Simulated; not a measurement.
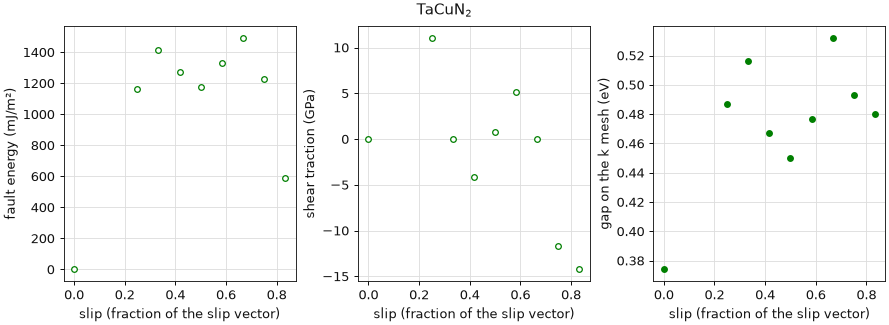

Plotted: fault energy, shear traction and gap on the k mesh against slip for TaCuN₂, space group R-3m (No. 166).

The given structure:
```yaml
crystal:
  lattice:
    - [-1.56077, -2.70334, 0.00000]
    - [1.56077, -2.70334, 0.00000]
    - [0.00000, 0.00000, 17.34253]
  atoms:
    - { symbol: Ta, position: [0.00000, 0.00000, 0.44720] }
    - { symbol: Ta, position: [0.33333, 0.33333, 0.78053] }
    - { symbol: Ta, position: [0.66667, 0.66667, 0.11387] }
    - { symbol: Cu, position: [0.66667, 0.66667, 0.61387] }
    - { symbol: Cu, position: [0.00000, 0.00000, 0.94720] }
    - { symbol: Cu, position: [0.33333, 0.33333, 0.28053] }
    - { symbol: N, position: [0.00000, 0.00000, 0.05277] }
    - { symbol: N, position: [0.33333, 0.33333, 0.38610] }
    - { symbol: N, position: [0.66667, 0.66667, 0.71943] }
    - { symbol: N, position: [0.00000, 0.00000, 0.84163] }
    - { symbol: N, position: [0.33333, 0.33333, 0.17497] }
    - { symbol: N, position: [0.66667, 0.66667, 0.50830] }
```

Computed with an electronic-structure code: rigid slide of a crystal across a plane by tilting cell vector c, one fault a cell, unrelaxed, by plane-wave density functional theory with PAW datasets, free energies less that of the undisturbed cell; scalar-relativistic. Level: PBEsol, no spin polarisation.

- wave cutoff: 420 eV
- k mesh: 12×12×2
- occupations: Gaussian
- smearing width: 0.03 eV
- k shift: (0, 0, 0) (mesh steps)
- start: relaxed
- height of the cut: 0 (fraction of cell vector c)
- slip vector: (1, 1) (multiples of cell vectors a and b)

The points at slip 0.0833 and 0.1667 are left out of the plot. What values does the calculation give there?

```csv
slip (fraction of the slip vector),fault energy (mJ/m²),shear traction (GPa),gap on the k mesh (eV)
0.0833,108.9,5.67,0.429
0.1667,556.2,13.53,0.526
```

Timing: 11 of the runs behind this (PBEsol single point; inputs of 12 atoms) took 18 to 53 s of wall time each (median 51 s), on 2 threads of Arm Neoverse V1. Launch command: `dft run input.yaml --threads 2 --pin off --max-ram 5120MiB --backend cpu --events-out ev --progress --plain --runs-dir out`. The hosts were shared, and the program was a development build.
